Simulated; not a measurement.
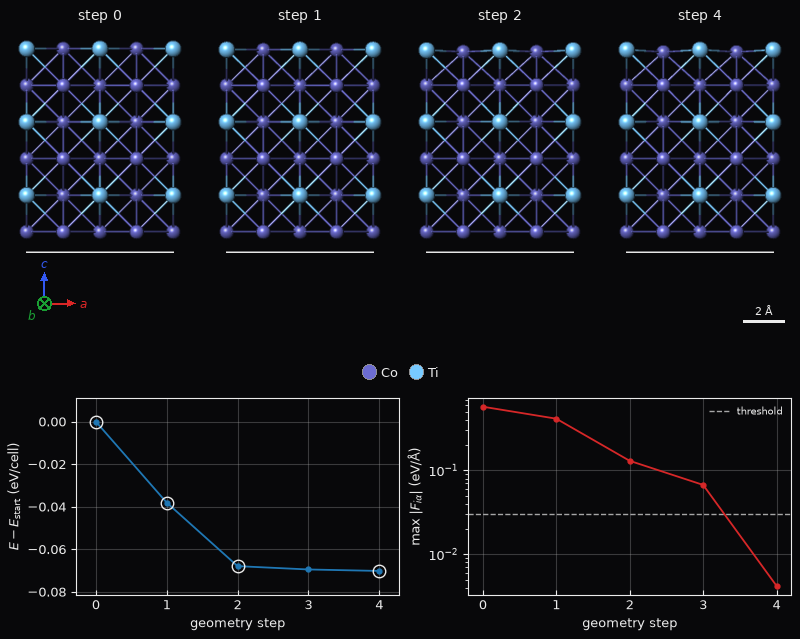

Frames of a constrained relaxation of a slab of composition TiCo3 (cut from the Pm-3m phase), marked on the history of the run. The picture is a ball-and-stick view of the 2 × 2 repeat of the cell, outlined in the plane, without the vacuum, seen along the b axis.

Case: clean slab, lower half held. The slab is the (1 0 0) face of TiCo3. 6 atoms are held fixed.

The calculation used DFT PBE, scalar-relativistic, plane waves, PAW.

Input
```yaml
crystal:
  lattice:
    - [3.6047343588, 0.0, 0.0]
    - [0.0, 3.6047343588, 0.0]
    - [0.0, 0.0, 26.011835897]
  atoms:
    - { symbol: Co, position: [0.0, 0.5, 0.3267743205], spin: 1.22 }
    - { symbol: Co, position: [0.5, 0.0, 0.3267743205], spin: 1.22 }
    - { symbol: Ti, position: [0.0, 0.0, 0.3960645923], spin: -0.43 }
    - { symbol: Co, position: [0.5, 0.5, 0.3960645923], spin: 1.22 }
    - { symbol: Co, position: [0.0, 0.5, 0.4653548641], spin: 1.22 }
    - { symbol: Co, position: [0.5, 0.0, 0.4653548641], spin: 1.22 }
    - { symbol: Ti, position: [0.0, 0.0, 0.5346451359], spin: -0.43 }
    - { symbol: Co, position: [0.5, 0.5, 0.5346451359], spin: 1.22 }
    - { symbol: Co, position: [0.0, 0.5, 0.6039354077], spin: 1.22 }
    - { symbol: Co, position: [0.5, 0.0, 0.6039354077], spin: 1.22 }
    - { symbol: Ti, position: [0.0, 0.0, 0.6732256795], spin: -0.43 }
    - { symbol: Co, position: [0.5, 0.5, 0.6732256795], spin: 1.22 }
basis:
  ecutwfc: 420
kpoints:
  mp_grid: { grid: [8, 8, 1] }
hamiltonian:
  xc: pbe
scf:
  occupations: { method: gaussian, width: 0.1 }
output:
  forces: true
  eigenvalues: true
  populations: true
  write_density: true
  write_potential: true
  elf: true
  volumetric_format: npy
magnetization:
  spin_polarized: true
relax:
  adjacent_minimum: "off"
  f_tol: 0.03
  max_steps: 70
  constraints: [{ sites: [0, 1, 2, 3, 4, 5] }]
efield:
  axis: 3
  dipole_correction: true
  ramp_width: 0.04
```

Launched with:
```bash
dft run input.yaml --threads 4 --pin off --max-ram 10240MiB --backend cpu --events-out ev --progress --plain --runs-dir out
```

What happens along the run?

Answer. Over 4 geometry steps the energy falls by 70.2 meV per cell of the calculation. Largest force component left free by the constraints: 0.58 eV/Å at the start, 0.0042 eV/Å at the end. Co12 moves most: 0.17 Å along the normal (−c). Largest moves by element: Co 0.17 Å, Ti 0.05 Å. The lattice vectors keep their values. Among the contacts that change: Co10–Co12 2.549 → 2.425 Å, Co10–Ti11 2.549 → 2.504 Å, Ti7–Co10 2.549 → 2.562 Å, Co5–Co8 2.549 → 2.560 Å. The run took 2.3 min on 4 threads of Intel(R) Xeon(R) 6975P-C (Granite Rapids), with other jobs on the host, peak memory 1.7 GiB. From step 0 to 1: Co12 moves most (0.06 Å), energy −38.1 meV per cell of the calculation. From step 1 to 2: Co12 moves most (0.10 Å), energy −29.8 meV per cell of the calculation. From step 2 to 4: Ti11 moves most (0.03 Å), energy −2.3 meV per cell of the calculation.

```tsv
step	E − E(0), meV/atom	largest force component, eV/Å
0	0.00	0.5754
1	-3.17	0.4141
2	-5.66	0.1303
3	-5.79	0.0673
4	-5.85	0.0042
```
